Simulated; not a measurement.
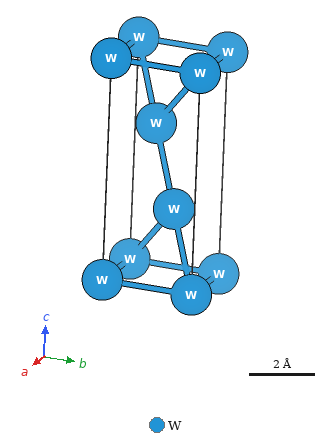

The structure as given in the input (ball-and-stick view of the reduced cell, seen slightly off an axis).

# Geometry relaxation, with input and output: W

- system: W (3 atoms in the cell)
- method: DFT PBE, scalar-relativistic, plane waves, PAW, no spin polarisation

The structure derives from a Materials Project entry. It belongs to a series of runs on one base structure; here: film's bulk on the substrate's plane, third vector and atoms relaxed.

## What the program printed
```
basis.fft_grid_basis auto: the FFT boxes are laid along the combinations [[1, 0, 3], [1, 1, 1], [0, 0, 1]] of the cell's own vectors, 2.784, 6.885 and 2.740 Å long. The dense box has 25×48×20 points. Along the cell's own vectors, as sized, it would have 54×54×20, 2.43 times as many. Of the 12 symmetry operations that the crystal satisfies within crystal.symmetry.tolerance (time reversal apart; of a slab, those that keep its plane) the dense box along the cell's own vectors carries 12, and the one as laid loses 10 of those. basis.fft_grid_basis: typed keeps the cell's own vectors: state it where this run's energies or levels are differenced outside the engine with another run's, or held beside a run that keeps those vectors.
Engine: dft, aarch64-unknown-linux-gnu
Pseudopotentials: kind: paw
Pseudopotential: W, paw, valence charge 14, recommended cutoff 420 eV (normal), W.paw
Functional definition: PBE
  parameter kappa = 0.804
  parameter beta = 0.06672455060314922
  exchange = pbe_x(kappa = kappa, mu = beta*pi^2/3)
  correlation = pbe_c(beta = beta)
Crystal: 3 atoms, lattice volume = 48.089 Å³
Basis set: ecut = 420 eV, 949 PW (Γ), FFT grids on a1+3a3, a1+a2+a3, a3, exchange–correlation on 50×96×40 points (8 copies of the dense FFT grid, shifted against one another)
Bands: 26, of which v1, the nominal top of the filled ones, is band 21 counted from 1 (20 counted from 0)
Symmetry: 12 space group operations
Space group: R-3m (ITA 166), of the structure as read, at distance tolerance 3.6e-5 Å
k-points: 383 of 1296
Non-local potential: W, projectors of the file, l = 0: 3, l = 1: 2, l = 2: 2, l = 3: 1
PAW form: soft (Blöchl's): semilocal exchange-correlation on the pseudo side does not see the compensation charge
PAW one-centre angular grid: W, 590 points (default); XC on 64 Gauss nodes
Initial density: superposition of atomic densities (neutral atoms: chi_scale 0, normalization atom), corrected by the library's trained network
Initial wavefunctions: pseudopotential atomic-orbital guess
Functional: x = pbe(κ = 0.804, μ = 0.2195149727645171), c = pbe(β = 0.06672455060314922)
SCF iter   1: F=—  HF=-31154.459716 eV  |F-HF|=—  |Δ(HF+E_count)|=         —  Δρ=1.88e-3  dr2=7.06e-4  ethr=1.77e-3  ⟨swp⟩=4.9  Hψ=40477  notcnv=0
preconditioner: auto → Kerker (q_TF=auto, 2.667 Å⁻¹)  [metal: Δε(μ)=0.017 eV  Ē_g=5.424 eV  σ=0.100 eV  W_gap=0.09  n_scr=12 (ndim 8)  ℏωp=22.7 eV  f_vac=0.000  D(μ)=1.79/eV (n_scr^D=12)]
SCF iter   2: F=—  HF=-31154.459954 eV  |F-HF|=—  |Δ(HF+E_count)|=   2.38e-4  Δρ=1.07e-3  dr2=2.34e-4  ethr=1.68e-6  ⟨swp⟩=2.2  Hψ=20685  notcnv=0
SCF iter   3: F=—  HF=-31154.460015 eV  |F-HF|=—  |Δ(HF+E_count)|=   6.11e-5  Δρ=1.11e-4  dr2=2.24e-6  ethr=5.58e-7  ⟨swp⟩=2.0  Hψ=16351  notcnv=0
SCF iter   4: F=—  HF=-31154.460000 eV  |F-HF|=—  |Δ(HF+E_count)|=   1.57e-5  Δρ=2.60e-5  dr2=1.69e-7  ethr=5.33e-9  ⟨swp⟩=2.8  Hψ=17958  notcnv=0
iter 5 did not close the SCF: its close was put off for the readings that it lacked (scf_convergence_deferred on its scf_iter line)
SCF iter   5: F=-31154.460000 eV  HF=-31154.460000 eV  |F-HF|=1.20e-10  |Δ(HF+E_count)|=   3.26e-8  Δρ=3.81e-6  dr2=3.97e-9  ethr=4.01e-10  ⟨swp⟩=1.6  Hψ=12123  notcnv=0
SCF iter   6: F=-31154.460000 eV  HF=-31154.460000 eV  |F-HF|=1.09e-11  |Δ(HF+E_count)|=  3.82e-10  Δρ=3.62e-7  dr2=2.59e-11  ethr=9.44e-12  ⟨swp⟩=3.3  Hψ=30906  notcnv=0
SCF 1 converged in 6 iterations: F = -31154.460000 eV  dr2 = 2.59e-11
  greatest PAW one-centre occupation: 1.000 electrons in one spin orbital (limit 2), on the W atom at site 2 (counted from 0), in its partial waves of l = 0
relax step   1: F+E_penalty+E_count = -31154.45999962 eV  Δ(F+E_penalty+E_count) = +0.000e0 eV  max|allowed force component| = 6.558e-27 eV/Å  Δτ_max = 0.0000 Å  P = +2.060 GPa  Ω = 48.089 Å³  fix = [a, b, gamma]  reactions: a +3.066, b +4.599 GPa; gamma -0.885 GPa/rad  (6 SCF iters, dr2 threshold 1.00e-7 eV, accepted)
Crystal: 3 atoms, lattice volume = 47.658 Å³
Basis set: ecut = 420 eV, 933 PW (Γ), FFT grids on a1+3a3, a1+a2+a3, a3, exchange–correlation on 50×96×40 points (8 copies of the dense FFT grid, shifted against one another)
Initial density: handed on by an earlier stage of this run
Initial wavefunctions: those handed on with the density
iter 1 solved again at ethr=1.29e-6 eV; its pass at ethr=3.10e-3 eV (dr2=5.44e-4 eV) is discarded
SCF iter   1: F=—  HF=-31154.458851 eV  |F-HF|=—  |Δ(HF+E_count)|=         —  Δρ=1.47e-3  dr2=6.79e-4  ethr=1.29e-6  ⟨swp⟩=2.6  Hψ=56031  notcnv=0
preconditioner: auto → Kerker (q_TF=auto, 2.671 Å⁻¹)  [metal: Δε(μ)=0.007 eV  Ē_g=5.476 eV  σ=0.100 eV  W_gap=0.04  n_scr=12 (ndim 8)  ℏωp=22.8 eV  f_vac=0.000  D(μ)=1.63/eV (n_scr^D=12)]
SCF iter   2: F=—  HF=-31154.458724 eV  |F-HF|=—  |Δ(HF+E_count)|=   1.27e-4  Δρ=8.59e-4  dr2=2.41e-4  ethr=1.29e-6  ⟨swp⟩=1.0  Hψ=9962  notcnv=0
SCF iter   3: F=—  HF=-31154.458642 eV  |F-HF|=—  |Δ(HF+E_count)|=   8.18e-5  Δρ=7.23e-5  dr2=1.16e-6  ethr=5.74e-7  ⟨swp⟩=2.3  Hψ=13712  notcnv=0
SCF iter   4: F=-31154.458643 eV  HF=-31154.458643 eV  |F-HF|=5.94e-9  |Δ(HF+E_count)|=   1.49e-7  Δρ=9.70e-6  dr2=1.45e-8  ethr=7.14e-10  ⟨swp⟩=6.0  Hψ=40149  notcnv=0
SCF 2 converged in 4 iterations: F = -31154.458643 eV  dr2 = 1.45e-8
relax step   2: F+E_penalty+E_count = -31154.45864257 eV  Δ(F+E_penalty+E_count) = +1.357e-3 eV  max|allowed force component| = 1.021e-27 eV/Å  Δτ_max = 0.0000 Å  P = +4.854 GPa  Ω = 47.658 Å³  energy of the carried Pulay correction = +2.021e-4 eV  fix = [a, b, gamma]  (4 SCF iters, dr2 threshold 3.00e-7 eV, rejected (line search))
Crystal: 3 atoms, lattice volume = 47.938 Å³
Basis set: ecut = 420 eV, 941 PW (Γ), FFT grids on a1+3a3, a1+a2+a3, a3, exchange–correlation on 50×96×40 points (8 copies of the dense FFT grid, shifted against one another)
iter 1 solved again at ethr=4.73e-7 eV; its pass at ethr=3.10e-3 eV (dr2=1.99e-4 eV) is discarded
SCF iter   1: F=—  HF=-31154.460897 eV  |F-HF|=—  |Δ(HF+E_count)|=         —  Δρ=9.49e-4  dr2=2.85e-4  ethr=4.73e-7  ⟨swp⟩=2.7  Hψ=54570  notcnv=0
preconditioner: auto → Kerker (q_TF=auto, 2.669 Å⁻¹)  [metal: Δε(μ)=0.007 eV  Ē_g=5.445 eV  σ=0.100 eV  W_gap=0.04  n_scr=12 (ndim 8)  ℏωp=22.8 eV  f_vac=0.000  D(μ)=1.74/eV (n_scr^D=12)]
SCF iter   2: F=—  HF=-31154.460844 eV  |F-HF|=—  |Δ(HF+E_count)|=   5.27e-5  Δρ=5.49e-4  dr2=9.89e-5  ethr=4.73e-7  ⟨swp⟩=1.0  Hψ=9975  notcnv=0
SCF iter   3: F=—  HF=-31154.460807 eV  |F-HF|=—  |Δ(HF+E_count)|=   3.71e-5  Δρ=4.70e-5  dr2=5.72e-7  ethr=2.36e-7  ⟨swp⟩=2.3  Hψ=13554  notcnv=0
SCF iter   4: F=—  HF=-31154.460807 eV  |F-HF|=—  |Δ(HF+E_count)|=   1.87e-7  Δρ=7.60e-6  dr2=8.36e-9  ethr=1.36e-9  ⟨swp⟩=2.4  Hψ=16963  notcnv=0
SCF iter   5: F=—  HF=-31154.460807 eV  |F-HF|=—  |Δ(HF+E_count)|=   2.70e-9  Δρ=7.91e-7  dr2=1.27e-10  ethr=1.99e-11  ⟨swp⟩=2.3  Hψ=15697  notcnv=0
SCF iter   6: F=-31154.460807 eV  HF=-31154.460807 eV  |F-HF|=7.28e-12  |Δ(HF+E_count)|=  7.28e-11  Δρ=1.07e-7  dr2=2.18e-12  ethr=1.00e-12  ⟨swp⟩=4.1  Hψ=30788  notcnv=0
the search or the solves at the SCF's close seem to have found levels that the self-consistency loop had missed (the run counts 1). By its estimate they hold under 1e-12 electrons; where the run keeps them, the occupations were computed again with them
SCF 3 converged in 6 iterations: F = -31154.460807 eV  dr2 = 2.18e-12
relax step   3: F+E_penalty+E_count = -31154.46080724 eV  Δ(F+E_penalty+E_count) = -8.076e-4 eV  max|allowed force component| = 1.560e-27 eV/Å  Δτ_max = 0.0000 Å  P = +3.027 GPa  Ω = 47.938 Å³  energy of the carried Pulay correction = +7.095e-5 eV  fix = [a, b, gamma]  reactions: a +3.656, b +5.484 GPa; gamma -1.055 GPa/rad  (6 SCF iters, accepted)
Initial wavefunctions: pseudopotential atomic-orbital guess (no wavefunctions were taken with the density)
iter 1 solved again at ethr=7.07e-9 eV; its pass at ethr=3.10e-3 eV (dr2=2.97e-6 eV) is discarded
SCF iter   1: F=—  HF=-31154.460748 eV  |F-HF|=—  |Δ(HF+E_count)|=         —  Δρ=1.07e-5  dr2=7.49e-9  ethr=7.07e-9  ⟨swp⟩=4.0  Hψ=70292  notcnv=0
preconditioner: auto → Kerker (q_TF=auto, 2.669 Å⁻¹)  [metal: Δε(μ)=0.033 eV  Ē_g=5.444 eV  σ=0.100 eV  W_gap=0.18  n_scr=12 (ndim 8)  ℏωp=22.8 eV  f_vac=0.000  D(μ)=1.73/eV (n_scr^D=12)]
SCF iter   2: F=—  HF=-31154.460740 eV  |F-HF|=—  |Δ(HF+E_count)|=   8.05e-6  Δρ=5.62e-6  dr2=2.05e-9  ethr=1.78e-11  ⟨swp⟩=2.3  Hψ=16672  notcnv=0
SCF iter   3: F=-31154.460740 eV  HF=-31154.460740 eV  |F-HF|=1.09e-11  |Δ(HF+E_count)|=   1.03e-9  Δρ=3.58e-7  dr2=1.21e-11  ethr=1.00e-12  ⟨swp⟩=4.2  Hψ=43897  notcnv=0
SCF 4 converged in 3 iterations: F = -31154.460740 eV  dr2 = 1.21e-11
relax step   4: F+E_penalty+E_count = -31154.46073957 eV  Δ(F+E_penalty+E_count) = +6.767e-5 eV  max|allowed force component| = 1.975e-27 eV/Å  Δτ_max = 0.0000 Å  P = +3.027 GPa  Ω = 47.938 Å³  fix = [a, b, gamma]  reactions: a +3.656, b +5.485 GPa; gamma -1.056 GPa/rad  stress off target by 6.11e-2 GPa on what of the cell is left free  SCF on the basis re-selected at this cell (its energy is not comparable with the rows above)  (3 SCF iters)
```

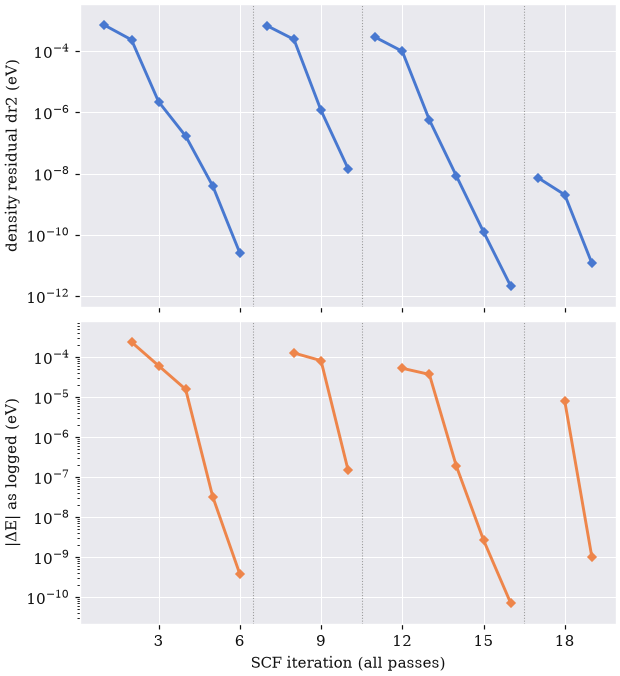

Convergence of the self-consistent field: density residual dr2 and size of the energy change against the SCF iteration. The dotted lines part the SCF passes of the relaxation: geometry steps, rejected trials and re-solves on a re-selected basis. The passes take 6, 4, 6 and 3 iterations.

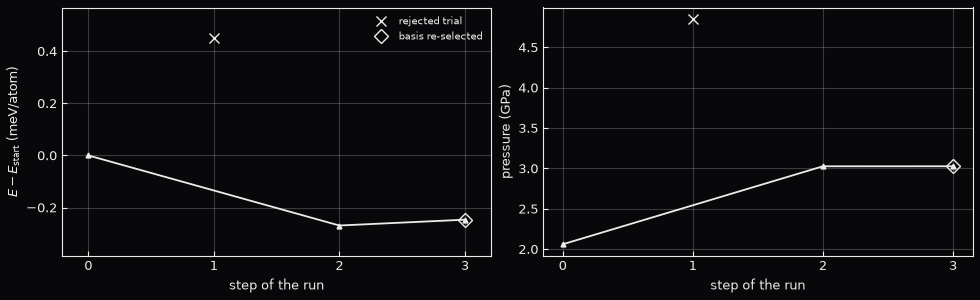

Progress of the relaxation, step by step (the first geometry is step 0 here and step 1 in the log). The atoms keep their places relative to the cell (all moves are under 0.005 Å). The volume changes by −0.3 %, with a stays at 2.740 Å, b 2.784 → 2.775 Å (−0.3 %), c stays at 6.885 Å. Distances before and after: W1–W1 2.784 → 2.775 Å. The space group, which depends on the tolerance, stays R-3m (No. 166). The energy falls by 0.3 meV per atom in 2 geometry steps. All forces vanish by symmetry, so only the cell relaxes. The pressure goes from 2.06 to 3.03 GPa. The line search rejected the trial step at point 1 (counted from 0) and went back. A last SCF at the same geometry on a re-selected plane-wave basis shifts the energy by +0.0 meV per atom. (Atoms are counted from 1 in the order of the input.)

```
basis re-selected at this cell: Δ(F+E_penalty+E_count) = +6.767e-5 eV, ΔP = +0.000 GPa vs the last step (what re-selecting the basis moved, of the pressure what is left beyond the Pulay correction that the steps carried, after the strain that the cell walked since its last selection, with what the two solves' SCF thresholds leave and, on support functions, any second-order correction that the steps lacked; it is no measure of the basis error at this ecutwfc). This SCF's stress stands 6.11e-2 GPa from its target on what of the cell is left free (relax.cell.stress_tol is 1.00e-1 GPa) and its largest allowed force component is 1.97e-27 eV/Å (relax.f_tol is 1.00e-2 eV/Å): within both
SCF converged after 3 iterations
Free energy (F): -31154.460740 eV
Harris-Foulkes:  -31154.460740 eV  (|F-HF|=1.09e-11)
Internal energy: -31154.452070 eV  (E = F + TS)
E sigma→0 (E₀):  -31154.456405 eV
Entropy (-TS):   -0.008670 eV (-2.890 meV/atom)
Fermi energy:    22.424687 eV
--- Per-component energies (eV) ---
  E_band       = -252.425328
  E_kinetic    = 1350.000933
  E_local      = -1812.606773  (includes V_loc(G=0)·N_el)
  E_nonlocal   = 0.930423
  E_hartree    = 650.298774
  E_xc         = -801.011171
  E_vxc        = -716.618906  (∫ρ·V_xc dr)
  E_paw        = -25687.292832  (= ΣΔE_a)
  E_vpaw       = -374.728441  (= ΣTr[D̂ρ^β])
  E_aug_tail   = -0.000178  (compensation charges beyond the density's cutoff)
  E_ewald      = -4854.771246
  E_smearing   = -0.008670  (= −TS)
  E_closure    = 0.000000  (closes the sum)
  Σ components = -31154.460740   (vs F -31154.460740, Δ=0.00e0)
--- Forces (eV/Å), atoms counted from 1 ---
  atom   1  W      0.00000000     0.00000000     0.00000000
  atom   2  W      0.00000000     0.00000000     0.00000000
  atom   3  W      0.00000000     0.00000000     0.00000000
  max |Σ_I F_I| component: 2.96e-27 eV/Å
--- Stress (GPa, compression-positive) ---
        4.570611       0.000000       0.000002
        0.000000       4.570609       0.000000
        0.000002       0.000000      -0.061099
  P = ⅓ Tr σ = 3.0267 GPa (30.267 kbar)
--- Band table (eV; the first three rows and the last of 383) ---
  k-point 0: bands = ["-51.6977", "-51.5967", "-51.5967", "-16.2780", "-16.2780", "-15.6333", "-15.6333", "-15.3330", "-15.3215", "-15.3215", "-15.2970", "-15.2970", "12.8331", "16.0697", "16.0697", "19.3989", "19.3989", "20.9901", "20.9901", "21.1016", "21.1016", "21.3683", "24.3404", "24.3404", "24.6569", "24.6569"]
  k-point 1: bands = ["-51.6923", "-51.5934", "-51.5934", "-16.2732", "-16.2732", "-15.6513", "-15.6513", "-15.3949", "-15.3514", "-15.3514", "-15.3045", "-15.3045", "13.0499", "16.2716", "16.2716", "19.4952", "19.4952", "20.7250", "20.7250", "20.9964", "20.9964", "21.6106", "23.9942", "23.9942", "24.5768", "24.5768"]
  k-point 2: bands = ["-51.6770", "-51.5841", "-51.5841", "-16.2672", "-16.2672", "-15.7097", "-15.7097", "-15.5623", "-15.4147", "-15.4147", "-15.3277", "-15.3277", "13.6670", "16.7936", "16.7936", "19.5545", "19.5545", "20.3769", "20.3769", "20.6796", "20.6796", "22.3385", "23.4750", "23.4750", "24.4588", "24.4588"]
  k-point 382: bands = ["-51.5833", "-51.5793", "-51.5616", "-16.4784", "-16.4021", "-16.2978", "-15.9718", "-15.6815", "-15.6801", "-15.4625", "-15.3429", "-15.3140", "16.2368", "16.3979", "17.8397", "19.0136", "19.1991", "19.3179", "20.3183", "21.3084", "22.0368", "24.3409", "24.6011", "24.7997", "25.5578", "25.6008"]
--- Relaxed structure (3 steps of the walk, 2 accepted, 1 SCFs on fresh bases) ---
  F+E_penalty+E_count = -31154.46073957 eV   max|allowed force component| = 1.975e-27 eV/Å   (the final SCF, on the basis selected at the relaxed cell)
  cell:  # Å, volume = 47.9375 Å³
    - [7.7358807789, -2.886755506064123e-11, -4.021315307932619e-8]
    - [-3.867940389425, 6.699469275114434, 2.0106576546704042e-8]
    - [-2.5786269311234347, 9.62251934673548e-12, 0.9249654047457275]
  atoms:
    - { symbol: W, position: [0.33333333333333326, 0.6666666666666665, -2.5242839146332074e-25] }
    - { symbol: W, position: [0.0, 0.0, 0.0] }
    - { symbol: W, position: [0.6666666666666665, 0.3333333333333332, -3.308722450212111e-24] }
```

## Trajectory as extended XYZ (Å, eV, eV/Å), 4 frames, from step=1 to step=4
```
3
Lattice="7.7359 0.0000 0.0000 -3.8679 6.6995 0.0000 -2.5786 0.0000 0.9279" Properties=species:S:1:pos:R:3:forces:R:3 step=1 energy=-31154.46000 pressure_GPa=2.06
W     0.0000    4.4663    0.0000    0.0000   0.0000   0.0000
W     0.0000    0.0000    0.0000    0.0000   0.0000   0.0000
W     3.8679    2.2332    0.0000    0.0000   0.0000   0.0000
3
Lattice="7.7359 0.0000 0.0000 -3.8679 6.6995 0.0000 -2.5786 0.0000 0.9196" Properties=species:S:1:pos:R:3:forces:R:3 step=2 energy=-31154.45864 pressure_GPa=4.85 accepted=F
W     0.0000    4.4663    0.0000    0.0000   0.0000   0.0000
W     0.0000    0.0000    0.0000    0.0000   0.0000   0.0000
W     3.8679    2.2332    0.0000    0.0000   0.0000   0.0000
3
Lattice="7.7359 0.0000 0.0000 -3.8679 6.6995 0.0000 -2.5786 0.0000 0.9250" Properties=species:S:1:pos:R:3:forces:R:3 step=3 energy=-31154.46081 pressure_GPa=3.03
W     0.0000    4.4663    0.0000    0.0000   0.0000   0.0000
W     0.0000    0.0000    0.0000    0.0000   0.0000   0.0000
W     3.8679    2.2332    0.0000    0.0000   0.0000   0.0000
3
Lattice="7.7359 0.0000 0.0000 -3.8679 6.6995 0.0000 -2.5786 0.0000 0.9250" Properties=species:S:1:pos:R:3:forces:R:3 step=4 energy=-31154.46074 pressure_GPa=3.03
W     0.0000    4.4663    0.0000    0.0000   0.0000   0.0000
W     0.0000    0.0000    0.0000    0.0000   0.0000   0.0000
W     3.8679    2.2332    0.0000    0.0000   0.0000   0.0000
```

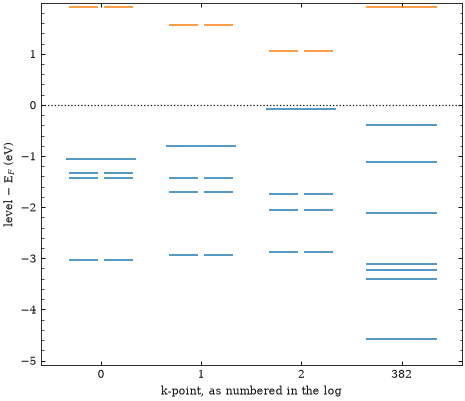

Kohn–Sham levels near the Fermi level (dotted) at the few k-points that the log prints; levels within 0.02 eV of each other stand side by side. The system is metallic on the full mesh.

This output came from the following input.

## The input
```yaml
crystal:
  lattice:
    - [7.7358807789, 0.0, 0.0]
    - [-3.8679403894, 6.6994692751, 0.0]
    - [-2.5786269263, 0.0, 0.9278932998]
  atoms:
    - { symbol: W, position: [0.3333333333, 0.6666666667, 0.0] }
    - { symbol: W, position: [0.0, 0.0, 0.0] }
    - { symbol: W, position: [0.6666666667, 0.3333333333, 0.0] }
basis:
  ecutwfc: 420
kpoints:
  mp_grid: { grid: [6, 6, 36] }
hamiltonian:
  xc: pbe
scf:
  occupations: { method: gaussian, width: 0.1 }
output:
  forces: true
  stress: true
  eigenvalues: true
relax:
  adjacent_minimum: "off"
  f_tol: 0.01
  max_steps: 50
  cell: { fix: [a, b, gamma], stress_tol: 0.1 }
```

Launched with:
```bash
dft run input.yaml --threads 8 --pin off --max-ram 20480MiB --backend cpu --events-out ev --progress --plain --runs-dir out
```

## Summary

```tsv
quantity	value
outcome	converged
space group (tolerance 0.01 Å)	R-3m (166)
electrons treated	42
free energy	−31154.4607 eV
Fermi energy	22.425 eV
gap on the k-point mesh	none (metallic)
pressure	3.03 GPa
final volume	47.94 Å³
largest force (length of the vector) at the end	under 0.001 eV/Å
final cell	a = 7.736 Å, b = 7.736 Å, c = 2.740 Å, α = 61.92°, β = 160.27°, γ = 120.00°
hardware	8 threads of Arm Neoverse N1, 54 GiB of memory available, shared host
wall time	27 s (CPU time 3.3 min)
peak memory	0.7 GiB
```

## Remarks

Spin–orbit coupling is left out, which matters for W.
